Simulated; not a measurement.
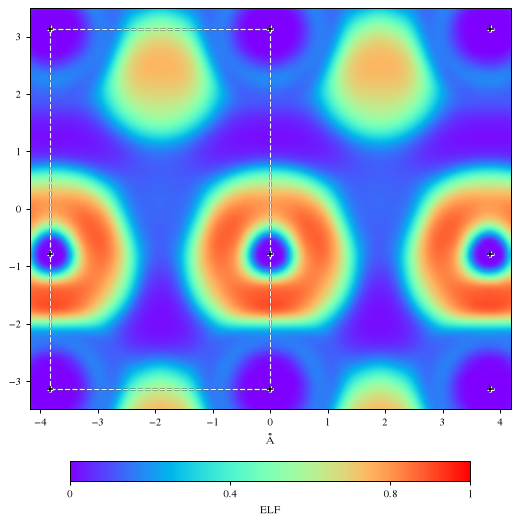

The ELF on a plane through atoms (crosses mark nuclei in the plane).

Method: Kohn-Sham DFT of a periodic cell, HSE06, built-in PAW.

Candidates:
A. ZnS, a = 3.83 Å, b = 3.83 Å, c = 6.28 Å, α = 90.00°, β = 90.00°, γ = 120.00°. Space group P6₃mc.
B. TaRu, a = 3.07 Å, b = 3.07 Å, c = 3.41 Å, α = 90.00°, β = 90.00°, γ = 90.00°. Space group P4/mmm; computed pressure about −9 GPa in this cell.
C. HfS, a = 3.45 Å, b = 3.45 Å, c = 3.50 Å, α = 90.00°, β = 90.00°, γ = 120.00°. Space group P-6m2; a cell that goes back to a database of computed crystals (as listed there, or changed since), not necessarily the ambient phase; computed pressure about −8 GPa in this cell.

**Which system is this?**

Candidate A: ZnS on the (010) plane of the conventional cell, which holds Zn and S. Zn–S (2.35 Å): the ELF peaks at about 0.90 in the valence shell of S, 0.9 Å from its nucleus, and is about 0.55 at the midpoint.

Wall time of the runs: HSE06 single point (2 runs, 2 atoms), 30 to 38 s each; HSE06 cell relaxation (4 atoms), 87 s. They ran on one NVIDIA H100 GPU, with 2 threads of AMD EPYC 7R13 (Zen 3). This isn't a like-for-like benchmark. The hosts were shared, so the times are rough. The program was a development build.
